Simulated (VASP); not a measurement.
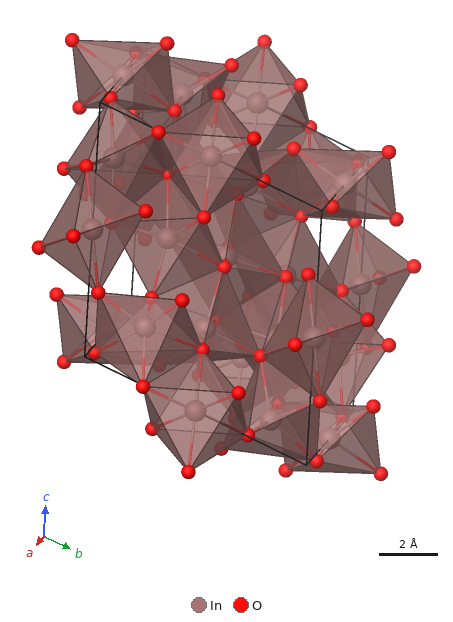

*The input geometry (polyhedral view of the cell of the calculation, seen slightly off an axis; polyhedra are completed across the faces of the cell).*

# Run report: In₂O₃, geometry relaxation (part 1 of 6)

System: In₂O₃ (Ia-3, 40 atoms in the cell).
Method: Kohn-Sham DFT of a periodic cell, PBE, VASP PAW PBE potentials, recommended, no spin polarisation (VASP 6.6.1).

The structure derives from a Materials Project entry.

**OSZICAR**
```
N       E                     dE             d eps       ncg     rms          rms(c)
DAV:   1     0.671417545047E+04    0.67142E+04   -0.15882E+05  3376   0.259E+03
DAV:   2     0.165656614801E+04   -0.50576E+04   -0.48606E+04  3376   0.784E+02
DAV:   3     0.284265025626E+02   -0.16281E+04   -0.15212E+04  3425   0.353E+02
DAV:   4    -0.253385593782E+03   -0.28181E+03   -0.27337E+03  4560   0.142E+02
DAV:   5    -0.263993742117E+03   -0.10608E+02   -0.10500E+02  4472   0.314E+01    0.438E+01
RMM:   6    -0.222652916477E+03    0.41341E+02   -0.16435E+02  4151   0.269E+01    0.173E+01
RMM:   7    -0.223245457710E+03   -0.59254E+00   -0.16604E+01  3792   0.107E+01    0.972E+00
RMM:   8    -0.223093883016E+03    0.15157E+00   -0.34328E+00  4040   0.495E+00    0.181E+00
RMM:   9    -0.223113095208E+03   -0.19212E-01   -0.81808E-01  4821   0.246E+00    0.111E+00
RMM:  10    -0.223144773989E+03   -0.31679E-01   -0.20887E-01  4379   0.962E-01    0.777E-01
RMM:  11    -0.223132977609E+03    0.11796E-01   -0.70081E-02  4457   0.671E-01    0.261E-01
RMM:  12    -0.223134708929E+03   -0.17313E-02   -0.20100E-02  4193   0.413E-01    0.280E-01
RMM:  13    -0.223133842794E+03    0.86614E-03   -0.39943E-03  4609   0.154E-01    0.997E-02
RMM:  14    -0.223133859133E+03   -0.16340E-04   -0.89848E-04  4351   0.964E-02    0.110E-01
RMM:  15    -0.223133883943E+03   -0.24810E-04   -0.24187E-04  5102   0.338E-02    0.131E-01
RMM:  16    -0.223133832383E+03    0.51560E-04   -0.25606E-04  4088   0.399E-02    0.118E-01
RMM:  17    -0.223133841859E+03   -0.94760E-05   -0.70020E-05  4745   0.201E-02    0.106E-01
RMM:  18    -0.223133841892E+03   -0.32989E-07   -0.13090E-05  3755   0.108E-02    0.108E-01
RMM:  19    -0.223133839866E+03    0.20267E-05   -0.30266E-06  2225   0.506E-03    0.105E-01
RMM:  20    -0.223133836847E+03    0.30187E-05   -0.23176E-06  2103   0.577E-03    0.938E-02
RMM:  21    -0.223133837125E+03   -0.27791E-06   -0.11751E-06  1970   0.396E-03
   1 F= -.22313384E+03 E0= -.22313384E+03  d E =-.223134E+03
       N       E                     dE             d eps       ncg     rms          rms(c)
DAV:   1    -0.223134360578E+03   -0.52373E-03   -0.25545E-02  4260   0.785E-01    0.256E-01
RMM:   2    -0.223133831829E+03    0.52875E-03   -0.14735E-03  3415   0.153E-01    0.107E-01
RMM:   3    -0.223133792893E+03    0.38935E-04   -0.69882E-04  4390   0.971E-02    0.212E-02
RMM:   4    -0.223133802651E+03   -0.97578E-05   -0.17294E-04  3621   0.389E-02    0.159E-02
RMM:   5    -0.223133804375E+03   -0.17233E-05   -0.38226E-05  4431   0.225E-02    0.259E-02
RMM:   6    -0.223133805116E+03   -0.74108E-06   -0.77921E-06  3197   0.850E-03
   2 F= -.22313381E+03 E0= -.22313381E+03  d E =0.320093E-04
       N       E                     dE             d eps       ncg     rms          rms(c)
DAV:   1    -0.223134095416E+03   -0.29104E-03   -0.13130E-02  4538   0.567E-01    0.165E-01
RMM:   2    -0.223133875172E+03    0.22024E-03   -0.66929E-04  3424   0.109E-01    0.682E-02
RMM:   3    -0.223133850287E+03    0.24885E-04   -0.32861E-04  4356   0.679E-02    0.138E-02
RMM:   4    -0.223133847006E+03    0.32813E-05   -0.69080E-05  3624   0.252E-02    0.124E-02
RMM:   5    -0.223133848074E+03   -0.10685E-05   -0.17099E-05  4268   0.142E-02    0.204E-02
RMM:   6    -0.223133847618E+03    0.45664E-06   -0.37623E-06  2674   0.656E-03
   3 F= -.22313385E+03 E0= -.22313385E+03  d E =-.104929E-04
```

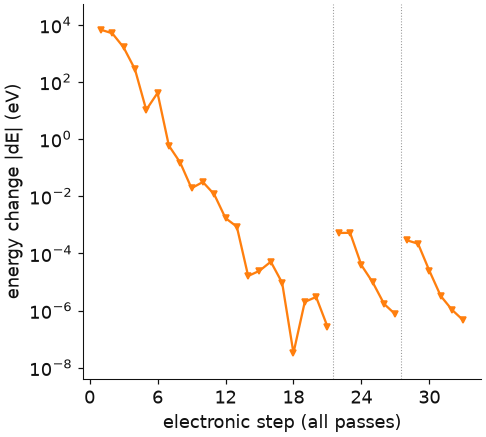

*Convergence of the self-consistent field: energy change |dE| against the electronic step. Each stretch between dotted lines is the SCF of one geometry step of a relaxation.*

The 3 ionic steps take 6 to 21 electronic steps each. The density is held fixed in the first few steps, and dE rises again when its update begins.

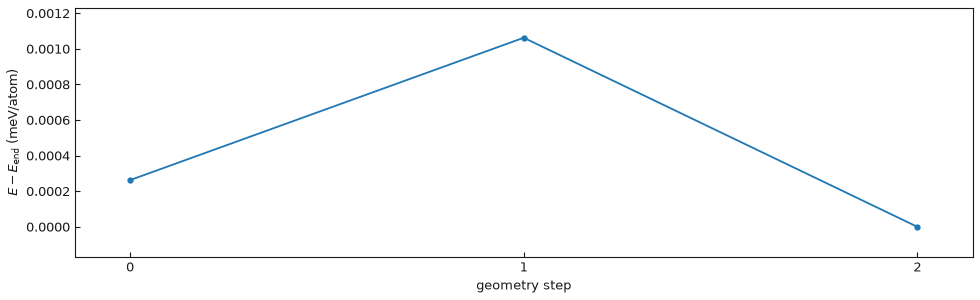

*Progress of the relaxation, step by step (steps are counted from 0).*

No atom moves by more than 0.005 Å. The lattice vectors keep their values. The space group stays Ia-3 (No. 206). After 2 geometry steps the energy has fallen by next to nothing (0.0 meV per atom). The largest force component goes from 0.0054 to 0.0043 eV/Å.

**Parts of OUTCAR**
```
PREC = Accurate
   ENCUT = 600
   EDIFF = 1E-6
   ISMEAR = 0
   LREAL = False
   LASPH = True
   NELM = 120
   ISIF = 3
   GGA = PE
   IBRION = 2
   NSW = 80
   EDIFFG = -0.005

 ion  position               nearest neighbor table
   1  0.284  0.534  0.750-  35 2.16  29 2.16  21 2.24  36 2.24  34 2.25  39 2.25  11 3.40  12 3.40
                            14 3.42  16 3.42   6 3.42  10 3.42   3 3.89   4 3.89  13 3.91  15 3.91
   2  0.716  0.466  0.250-  20 2.16  26 2.16  18 2.24  19 2.24  25 2.25  23 2.25  11 3.40  12 3.40
                            13 3.42  15 3.42   5 3.42   9 3.42   4 3.89   3 3.89   6 3.91  10 3.91
   3  0.000  0.500  0.000-  26 2.21  29 2.21  28 2.21  24 2.21  31 2.21  33 2.21   5 3.40   6 3.40
                             7 3.40   8 3.40  15 3.40  16 3.40  10 3.89  13 3.89   1 3.89   2 3.89
   4  0.000  0.000  0.500-  27 2.21  38 2.21  32 2.21  35 2.21  37 2.21  20 2.21   7 3.40   8 3.40
                             9 3.40  10 3.40  13 3.40  14 3.40   5 3.89   6 3.89  15 3.89  16 3.89
   5  0.750  0.284  0.534-  25 2.16  38 2.16  40 2.24  29 2.24  33 2.25  18 2.25   3 3.40  12 3.40
                            14 3.42  16 3.42   7 3.42   2 3.42   4 3.89  11 3.89   1 3.91  15 3.91
   6  0.250  0.716  0.466-  34 2.16  27 2.16  17 2.24  26 2.24  31 2.25  21 2.25   3 3.40  12 3.40
                             1 3.42  15 3.42   8 3.42   9 3.42  11 3.89   4 3.89   7 3.91  14 3.91
   7  0.784  0.034  0.750-  30 2.16  17 2.16  32 2.24  33 2.24  38 2.25  28 2.25   3 3.40   4 3.40
                            13 3.42  15 3.42   5 3.42   9 3.42  11 3.89  12 3.89  10 3.91  16 3.91
   8  0.216  0.966  0.250-  22 2.16  40 2.16  37 2.24  31 2.24  27 2.25  24 2.25   3 3.40   4 3.40
                            14 3.42  16 3.42   6 3.42  10 3.42  12 3.89  11 3.89  15 3.91   9 3.91
   9  0.534  0.750  0.284-  31 2.16  36 2.16  23 2.24  38 2.24  20 2.25  17 2.25   4 3.40  12 3.40
                            10 3.42   2 3.42   6 3.42   7 3.42  11 3.89   3 3.89   5 3.91   1 3.91
  10  0.750  0.784  0.034-  24 2.16  39 2.16  30 2.24  20 2.24  36 2.25  37 2.25   4 3.40  11 3.40
                             1 3.42  15 3.42   8 3.42   9 3.42   3 3.89  12 3.89   7 3.91  16 3.91
  11  0.500  0.000  0.000-  19 2.21  36 2.21  30 2.21  22 2.21  34 2.21  25 2.21   1 3.40   2 3.40
                            10 3.40  13 3.40  15 3.40  16 3.40   7 3.89  14 3.89   8 3.89   9 3.89
  12  0.500  0.500  0.500-  17 2.21  18 2.21  21 2.21  23 2.21  39 2.21  40 2.21   1 3.40   2 3.40
                             5 3.40   6 3.40   9 3.40  14 3.40  16 3.89   7 3.89  10 3.89  13 3.89
  13  0.250  0.216  0.966-  28 2.16  23 2.16  22 2.24  35 2.24  19 2.25  32 2.25   4 3.40  11 3.40
                            14 3.42  16 3.42   7 3.42   2 3.42   3 3.89  12 3.89  15 3.91   8 3.91
  14  0.466  0.250  0.716-  33 2.16  19 2.16  39 2.24  27 2.24  35 2.25  40 2.25   4 3.40  12 3.40
                             1 3.42  13 3.42   5 3.42   8 3.42   3 3.89  11 3.89  10 3.91   7 3.91
  15  0.966  0.250  0.216-  37 2.16  21 2.16  28 2.24  25 2.24  26 2.25  30 2.25   3 3.40  11 3.40
                            10 3.42   2 3.42   6 3.42   7 3.42  12 3.89   4 3.89   5 3.91  13 3.91
  16  0.034  0.750  0.784-  32 2.16  18 2.16  24 2.24  34 2.24  29 2.25  22 2.25   3 3.40  11 3.40
                             1 3.42  13 3.42   5 3.42   8 3.42   4 3.89  12 3.89   7 3.91   6 3.91
  17  0.537  0.772  0.544-   7 2.16  12 2.21   6 2.24   9 2.25
  18  0.772  0.544  0.537-  16 2.16  12 2.21   2 2.24   5 2.25
  19  0.507  0.235  0.963-  14 2.16  11 2.21   2 2.24  13 2.25
  20  0.772  0.728  0.265-   2 2.16   4 2.21  10 2.24   9 2.25
  21  0.228  0.456  0.463-  15 2.16  12 2.21   1 2.24   6 2.25
  22  0.272  0.007  0.044-   8 2.16  11 2.21  13 2.24  16 2.25
  23  0.456  0.463  0.228-  13 2.16  12 2.21   9 2.24   2 2.25
  24  0.956  0.728  0.993-  10 2.16   3 2.21  16 2.24   8 2.25
  25  0.735  0.228  0.272-   5 2.16  11 2.21  15 2.24   2 2.25
  26  0.963  0.507  0.235-   2 2.16   3 2.21   6 2.24  15 2.25
  27  0.235  0.963  0.507-   6 2.16   4 2.21  14 2.24   8 2.25
  28  0.044  0.272  0.007-  13 2.16   3 2.21  15 2.24   7 2.25
  29  0.037  0.493  0.765-   1 2.16   3 2.21   5 2.24  16 2.25
  30  0.728  0.993  0.956-   7 2.16  11 2.21  10 2.24  15 2.25
  31  0.272  0.735  0.228-   9 2.16   3 2.21   8 2.24   6 2.25
  32  0.993  0.956  0.728-  16 2.16   4 2.21   7 2.24  13 2.25
  33  0.728  0.265  0.772-  14 2.16   3 2.21   7 2.24   5 2.25
  34  0.265  0.772  0.728-   6 2.16  11 2.21  16 2.24   1 2.25
  35  0.228  0.272  0.735-   1 2.16   4 2.21  13 2.24  14 2.25
  36  0.493  0.765  0.037-   9 2.16  11 2.21   1 2.24  10 2.25
  37  0.007  0.044  0.272-  15 2.16   4 2.21   8 2.24  10 2.25
  38  0.765  0.037  0.493-   5 2.16   4 2.21   9 2.24   7 2.25
  39  0.544  0.537  0.772-  10 2.16  12 2.21  14 2.24   1 2.25
  40  0.463  0.228  0.456-   8 2.16  12 2.21   5 2.24  14 2.25

  LATTYP: Found a body centered cubic cell.
 ALAT       =    10.2952722068

  Lattice vectors:

 A1 = (  -5.1476361034,   5.1476361034,   5.1476361034)
 A2 = (   5.1476361034,  -5.1476361034,   5.1476361034)
 A3 = (   5.1476361034,   5.1476361034,  -5.1476361034)

Analysis of symmetry for initial positions (statically):
=====================================================================
 Subroutine PRICEL returns:
 Original cell was already a primitive cell.

 Routine SETGRP: Setting up the symmetry group for a
 body centered cubic supercell.

 Subroutine GETGRP returns: Found 24 space group operations
 (whereof  6 operations were pure point group operations)
 out of a pool of 48 trial point group operations.

The static configuration has the point symmetry S_6 .
 The point group associated with its full space group is T_h .

Analysis of symmetry for dynamics (positions and initial velocities):
=====================================================================
 Subroutine PRICEL returns:
 Original cell was already a primitive cell.

 Routine SETGRP: Setting up the symmetry group for a
 body centered cubic supercell.

 Subroutine GETGRP returns: Found 24 space group operations
 (whereof  6 operations were pure point group operations)
 out of a pool of 48 trial point group operations.

The dynamic configuration has the point symmetry S_6 .
 The point group associated with its full space group is T_h .

 Subroutine INISYM returns: Found 24 space group operations
 (whereof  6 operations are pure point group operations),
 and found     1 'primitive' translations

----------------------------------------------------------------------------------------

                                     Primitive cell

  volume of cell :     545.6115

  direct lattice vectors                    reciprocal lattice vectors
    -5.147636103  5.147636103  5.147636103     0.000000000  0.097131963  0.097131963
     5.147636103 -5.147636103  5.147636103     0.097131963  0.000000000  0.097131963
     5.147636103  5.147636103 -5.147636103     0.097131963  0.097131963  0.000000000

  length of vectors
     8.915967270  8.915967270  8.915967270     0.137365340  0.137365340  0.137365340

  position of ions in fractional coordinates (direct lattice)
     0.283853407  0.533853407  0.750000000
     0.716146593  0.466146593  0.250000000
     0.000000000  0.500000000  0.000000000
     0.000000000  0.000000000  0.500000000
     0.750000000  0.283853407  0.533853407
     0.250000000  0.716146593  0.466146593
     0.783853407  0.033853407  0.750000000
     0.216146593  0.966146593  0.250000000
     0.533853407  0.750000000  0.283853407
     0.750000000  0.783853407  0.033853407
     0.500000000  0.000000000  0.000000000
     0.500000000  0.500000000  0.500000000
     0.250000000  0.216146593  0.966146593
     0.466146593  0.250000000  0.716146593
     0.966146593  0.250000000  0.216146593
     0.033853407  0.750000000  0.783853407
     0.536858689  0.772163235  0.544286972
     0.772163235  0.544286972  0.536858689
     0.507428283  0.235304546  0.963141311
     0.772123737  0.727836765  0.264695454
     0.227836765  0.455713028  0.463141311
     0.272123737  0.007428283  0.044286972
     0.455713028  0.463141311  0.227836765
     0.955713028  0.727876263  0.992571717
     0.735304546  0.227876263  0.272163235
     0.963141311  0.507428283  0.235304546
     0.235304546  0.963141311  0.507428283
     0.044286972  0.272123737  0.007428283
     0.036858689  0.492571717  0.764695454
     0.727876263  0.992571717  0.955713028
     0.272163235  0.735304546  0.227876263
     0.992571717  0.955713028  0.727876263
     0.727836765  0.264695454  0.772123737
     0.264695454  0.772123737  0.727836765
     0.227876263  0.272163235  0.735304546
     0.492571717  0.764695454  0.036858689
     0.007428283  0.044286972  0.272123737
     0.764695454  0.036858689  0.492571717
     0.544286972  0.536858689  0.772163235
     0.463141311  0.227836765  0.455713028

  ion indices of the primitive-cell ions
   primitive index   ion index
                 1           1
                 2           2
                 3           3
                 4           4
                 5           5
                 6           6
                 7           7
                 8           8
                 9           9
                10          10
                11          11
                12          12
                13          13
                14          14
                15          15
                16          16
                17          17
                18          18
                19          19
                20          20
                21          21
                22          22
                23          23
                24          24
                25          25
                26          26
                27          27
                28          28
                29          29
                30          30
                31          31
                32          32
                33          33
                34          34
                35          35
                36          36
                37          37
                38          38
                39          39
                40          40

----------------------------------------------------------------------------------------

 KPOINTS: Automatic mesh

Automatic generation of k-mesh.
 Grid dimensions read from file:
 generate k-points for:    4    4    4

 Generating k-lattice:

  Cartesian coordinates                     Fractional coordinates (reciprocal lattice)
     0.000000000  0.024282991  0.024282991     0.250000000  0.000000000  0.000000000
     0.024282991  0.000000000  0.024282991     0.000000000  0.250000000  0.000000000
     0.024282991  0.024282991  0.000000000     0.000000000  0.000000000  0.250000000

  Length of vectors
     0.034341335  0.034341335  0.034341335

  Shift w.r.t. Gamma in fractional coordinates (k-lattice)
     0.000000000  0.000000000  0.000000000

 Subroutine IBZKPT returns following result:
 ===========================================

 Found      8 irreducible k-points:

 Following reciprocal coordinates:
            Coordinates               Weight
  0.000000  0.000000  0.000000      1.000000
  0.250000  0.000000  0.000000     12.000000
  0.500000  0.000000  0.000000      6.000000
  0.250000  0.250000  0.000000     24.000000
  0.250000  0.250000  0.250000      2.000000
 -0.250000  0.250000  0.250000      6.000000
  0.500000  0.500000  0.250000     12.000000
  0.500000  0.500000  0.500000      1.000000
   k-points           NKPTS =      8   k-points in BZ     NKDIM =      8   number of bands    NBANDS=    211
   number of dos      NEDOS =    301   number of ions     NIONS =     40
   total plane-waves  NPLWV = 373248
   dimension x,y,z NGX =    72 NGY =   72 NGZ =   72
   dimension x,y,z NGXF=   144 NGYF=  144 NGZF=  144
   ions per type =              16  24
   NGX,Y,Z   is equivalent  to a cutoff of  13.43, 13.43, 13.43 a.u.
   NGXF,Y,Z  is equivalent  to a cutoff of  26.85, 26.85, 26.85 a.u.
 SYSTEM =  unknown system
   PREC   = accura    normal or accurate (medium, high low for compatibility)
   ISTART =      0    job   : 0-new  1-cont  2-samecut
   ICHARG =      2    charge: 1-file 2-atom 10-const
   ISPIN  =      1    spin polarized calculation?
   LNONCOLLINEAR =      F non collinear calculations
   LSORBIT =      F    spin-orbit coupling
   LASPH  =      T    aspherical Exc in radial PAW
   ENCUT  =  600.0 eV  44.10 Ry    6.64 a.u.  17.81 17.81 17.81*2*pi/ulx,y,z
   NELM   =    120;   NELMIN=  2; NELMDL= -5     # of ELM steps
   EDIFF  = 0.1E-05   stopping-criterion for ELM
   LREAL  =      F    real-space projection
   EDIFFG = -.5E-02   stopping-criterion for IOM
   NSW    =     80    number of steps for IOM
   IBRION =      2    ionic relax: 0-MD 1-quasi-New 2-CG
   NFREE  =      1    steps in history (QN), initial steepest desc. (CG)
   ISIF   =      3    stress and relaxation
   ISYM   =      2    0-nonsym 1-usesym 2-fastsym
   POTIM  = 0.5000    time-step for ionic-motion
   TEBEG  =    0.0;   TEEND  =   0.0 temperature during run
   PSTRESS=    0.0 pullay stress
   NELECT =     352.0000    total number of electrons
   NUPDOWN=      -1.0000    fix difference up-down
   EMIN   =  10.00;   EMAX   =-10.00  energy-range for DOS
   EFERMI =   0.00;   METHOD = LEGACY
   ISMEAR =     0;   SIGMA  =   0.02  broadening in eV -4-tet -1-fermi 0-gaus
   EFERMI_NEDOS =   21; number of points for ismear=-14 and -15
   IALGO  =     68    algorithm
   IMIX   =      4    mixing-type and parameters
     AMIX     =   0.40;   BMIX     =  1.00
     AMIX_MAG =   1.60;   BMIX_MAG =  1.00
  volume/ion in A,a.u.               =      13.64        92.05
  Fermi-wavevector in a.u.,A,eV,Ry     =   1.414581  2.673171 27.225802  2.001040
  Thomas-Fermi vector in A             =   2.536109
   LORBIT       =      0    0 simple, 1 ext, 2 COOP (PROOUT), +10 PAW based schemes
   GGA     = PE    functional components
   LHFCALC =     F    Hartree Fock is set to
   AEXX    =    0.0000 exact exchange contribution
   IVDW    =     0    specifies the selected vdW correction
   LEPSILON=     F    determine dielectric tensor
   LRPA    =     F    only Hartree local field effects (RPA)
 conjugate gradient relaxation of ions
 non-spin polarized calculation
 RMM-DIIS sequential band-by-band and
 Gauss-broadening in eV      SIGMA  =   0.02
  energy-cutoff  :      600.00
  volume of cell :      545.61
 maximum number of plane-waves:     18276
   NGX = 35   NGY = 35   NGZ = 35

--------------------------------------- Ionic step        1  -------------------------------------------

 number of electron     352.0000134 magnetization
```

The PBE cell relaxation behind this (40 atoms in its input) took 9.3 min (wall time) on 8 MPI ranks of Intel Xeon 6975P-C (Granite Rapids). The command was `mpirun -np 8 vasp_std > vasp.out`. The host was shared with other jobs.
